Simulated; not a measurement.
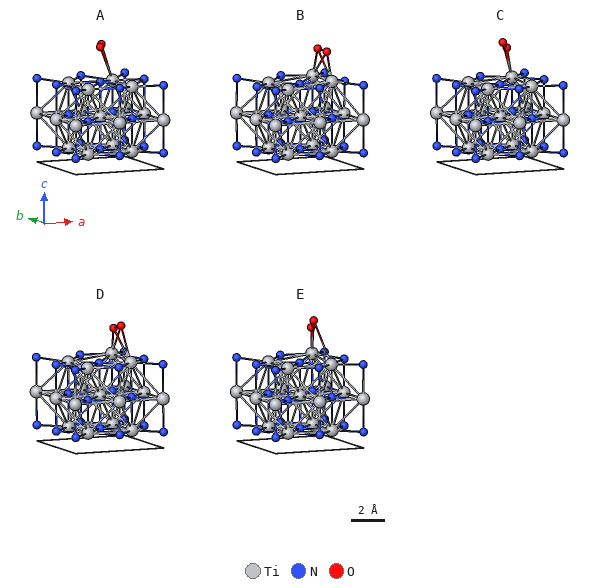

5 geometries from one constrained relaxation of a slab of composition Ti6N6O (cut from the Fm-3m phase), in shuffled order. A ball-and-stick model of the cell of the calculation, outlined in the plane, without the vacuum (origin shifted), seen slightly off an axis.

Case: 1 O2 a cell, flat, over a top N site. The slab is the (1 0 0) face of TiN with O2 on it. 8 atoms are held fixed.

These are results of DFT PBE+D3(BJ), scalar-relativistic, plane waves, PAW, not measurements. Settings: plane-wave cutoff 420 eV; k-point mesh 3 × 3 × 1; occupations gaussian; smearing width 0.1 eV; collinear spin; dipole correction; atoms relaxed in a fixed cell; force threshold 0.04 eV/Å; at most 100 steps.

> Put them in the order of the run, from the start to the converged end.

A, C, E, D, B. They are steps 0, 3, 7, 10, 16, at +2.623 eV per cell of the calculation, +1.620 eV per cell of the calculation, +1.220 eV per cell of the calculation, +0.588 eV per cell of the calculation relative to the last. The energy falls by 2.623 eV per cell of the calculation in 16 geometry steps. Largest force component: 2.2 eV/Å at the start, 0.0062 eV/Å at the end. An O atom moves most: 1.67 Å at 80° to the normal (−c side). Largest moves by element: O 1.67 Å, Ti 0.32 Å, N 0.14 Å. The cell doesn't change. Near-neighbour distances that change, for instance: O–Ti 3.169 → 1.917 Å, O–Ti 3.629 → 2.782 Å, O–Ti 2.574 → 1.917 Å, O–Ti 3.169 → 2.782 Å. New bonds form: O–Ti (3.17 → 1.92 Å). Among the angles between lasting bonds that change: Ti–N–Ti 84.8° → 95.9°, Ti–N–Ti 84.8° → 93.0°, Ti–N–Ti 169.6° → 177.7°. The program noted that the starting moments weren't kept. Cost: 3.1 min on 8 threads of AMD EPYC 9R45 96-Core Processor (Zen 5) (shared host), peak memory 4.1 GiB.

Limits of the set-up: the periodic images lie only 5.9 Å apart, so the values are limited by the cell's size.
